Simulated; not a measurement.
Input file:

```
crystal:
  lattice:
    - [3.1554835688, 0.0, 0.0]
    - [-1.5777417844, 2.7327289318, 0.0]
    - [0.0, 0.0, 68.7295161228]
  atoms:
    - { symbol: S, position: [0.3333333333, 0.6666666667, 0.344457001] }
    - { symbol: W, position: [0.6666666667, 0.3333333333, 0.3674006986] }
    - { symbol: S, position: [0.3333333333, 0.6666666667, 0.3903165844] }
    - { symbol: S, position: [0.6666666667, 0.3333333333, 0.4329202829] }
    - { symbol: W, position: [0.3333333333, 0.6666666667, 0.4558262679] }
    - { symbol: S, position: [0.6666666667, 0.3333333333, 0.4787316808] }
    - { symbol: S, position: [0.3333333333, 0.6666666667, 0.5212683192] }
    - { symbol: W, position: [0.6666666667, 0.3333333333, 0.5441737321] }
    - { symbol: S, position: [0.3333333333, 0.6666666667, 0.5670797171] }
    - { symbol: S, position: [0.6666666667, 0.3333333333, 0.6096834156] }
    - { symbol: W, position: [0.3333333333, 0.6666666667, 0.6325993014] }
    - { symbol: S, position: [0.6666666667, 0.3333333333, 0.655542999] }
  periodic: [true, true, false]
basis:
  ecutwfc: 500
kpoints:
  mp_grid: { grid: [12, 12, 1] }
  band_path:
    path:
      - [0.0, 0.0, 0.0]
      - [0.05, 0.0, 0.0]
      - [0.1, 0.0, 0.0]
      - [0.15, 0.0, 0.0]
      - [0.2, 0.0, 0.0]
      - [0.25, 0.0, 0.0]
      - [0.3, 0.0, 0.0]
      - [0.35, 0.0, 0.0]
      - [0.4, 0.0, 0.0]
      - [0.45, 0.0, 0.0]
      - [0.5, 0.0, 0.0]
      - [0.4833333333, 0.0333333333, 0.0]
      - [0.4666666667, 0.0666666667, 0.0]
      - [0.45, 0.1, 0.0]
      - [0.4333333333, 0.1333333333, 0.0]
      - [0.4166666667, 0.1666666667, 0.0]
      - [0.4, 0.2, 0.0]
      - [0.3833333333, 0.2333333333, 0.0]
      - [0.3666666667, 0.2666666667, 0.0]
      - [0.35, 0.3, 0.0]
      - [0.3333333333, 0.3333333333, 0.0]
      - [0.3, 0.3, 0.0]
      - [0.2666666667, 0.2666666667, 0.0]
      - [0.2333333333, 0.2333333333, 0.0]
      - [0.2, 0.2, 0.0]
      - [0.1666666667, 0.1666666667, 0.0]
      - [0.1333333333, 0.1333333333, 0.0]
      - [0.1, 0.1, 0.0]
      - [0.0666666667, 0.0666666667, 0.0]
      - [0.0333333333, 0.0333333333, 0.0]
      - [0.174479, 0.174479, 0.0]
    npoints: 1
hamiltonian:
  xc: r2scan
scf:
  occupations: { method: gaussian, width: 0.02 }
  n_extra_bands: 6
output:
  forces: true
  stress: true
  eigenvalues: true
  write_density: true
  write_potential: true
  elf: true
  volumetric_format: npy
```

Run with:

```sh
dft run input.yaml --threads 4 --pin off --max-ram 10240MiB --backend cpu --events-out ev --progress --plain --runs-dir out
```

Theory: DFT r2SCAN, scalar-relativistic, plane waves, PAW.

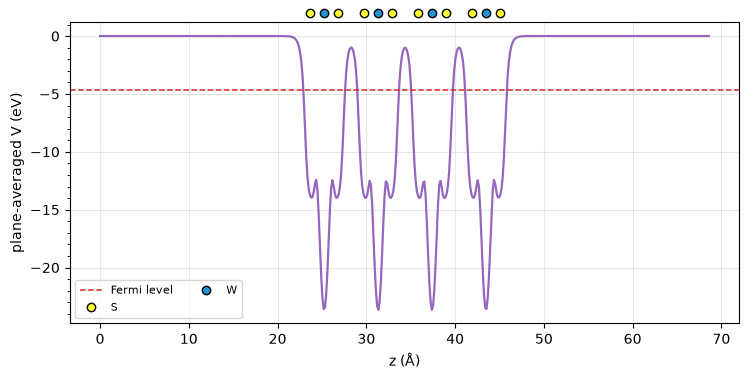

WS2 (slab). Plane average of the electrostatic potential (local pseudopotential plus Hartree) felt by an electron across the slab. Circles mark the heights of the atoms.

> How far above the Fermi level of the calculation is the vacuum level?

4.7 eV. The slab has a gap, so where the Fermi level lies in it, or at its edge, is a convention, and this isn't a work function in the metallic sense.

> What are the slab's thickness and the vacuum gap?

The outermost nuclei are 21.4 Å apart, in 12 atomic planes; the rest of the cell's height, 47.3 Å, is vacuum.

Timing: the run behind this (12 atoms in its input) took 39 s (wall time) on 4 threads of Arm Neoverse V2, with a peak memory of 2.6 GiB. The host was shared, so the time is rough. The program was a development build.
